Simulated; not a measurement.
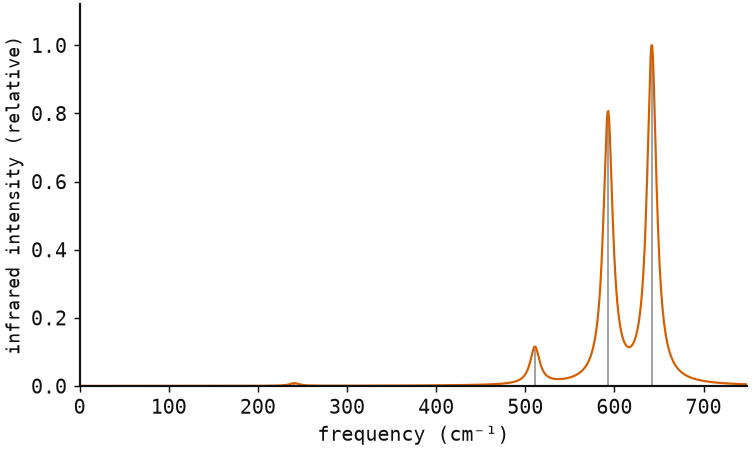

Figure. Infrared spectrum of the zone-centre phonons for Al₃GaN₄, space group P-43m (No. 215). Lines are broadened by Lorentzians of 13 cm⁻¹ full width; the spectrum is scaled to its strongest line. These are zero-field (TO) frequencies; inactive modes don't show.

The strongest infrared line is at 641.9 cm⁻¹, followed by 592.8 (80 % of it) and 510.8 (11 % of it).

Calculation: infrared-active and silent optical phonons at the zone centre of an insulator with atoms at rest in the given cell, intensity summed over the level, zero macroscopic field, imaginary frequencies are negative, field response on a mesh refined by the program; PAW. Level: PBE, no spin polarisation.

wave cutoff 420 eV; k mesh 6×6×6; occupations fixed; pressure 0 GPa.

The given structure:
```cif
data_structure
_symmetry_space_group_name_H-M 'P 1'
_symmetry_Int_Tables_number 1
_cell_length_a 4.4386
_cell_length_b 4.4386
_cell_length_c 4.4386
_cell_angle_alpha 90.000
_cell_angle_beta 90.000
_cell_angle_gamma 90.000
_cell_volume 87.45
loop_
_atom_site_label
_atom_site_type_symbol
_atom_site_fract_x
_atom_site_fract_y
_atom_site_fract_z
_atom_site_occupancy
Al1 Al 0.50000 0.50000 0.00000 1
Al2 Al 0.50000 0.00000 0.50000 1
Al3 Al 0.00000 0.50000 0.50000 1
Ga1 Ga 0.00000 0.00000 0.00000 1
N1 N 0.74405 0.74405 0.25595 1
N2 N 0.74405 0.25595 0.74405 1
N3 N 0.25595 0.74405 0.74405 1
N4 N 0.25595 0.25595 0.25595 1
```

Time and hardware: the PBE phonon run behind this needed 2 min on 2 threads of Arm Neoverse V1, with a peak memory of 1.4 GiB. The command was `dft run input.yaml --threads 2 --pin off --max-ram 7168MiB --backend cpu --events-out ev --progress --plain --runs-dir out`. The host was shared, and the program was a development build.
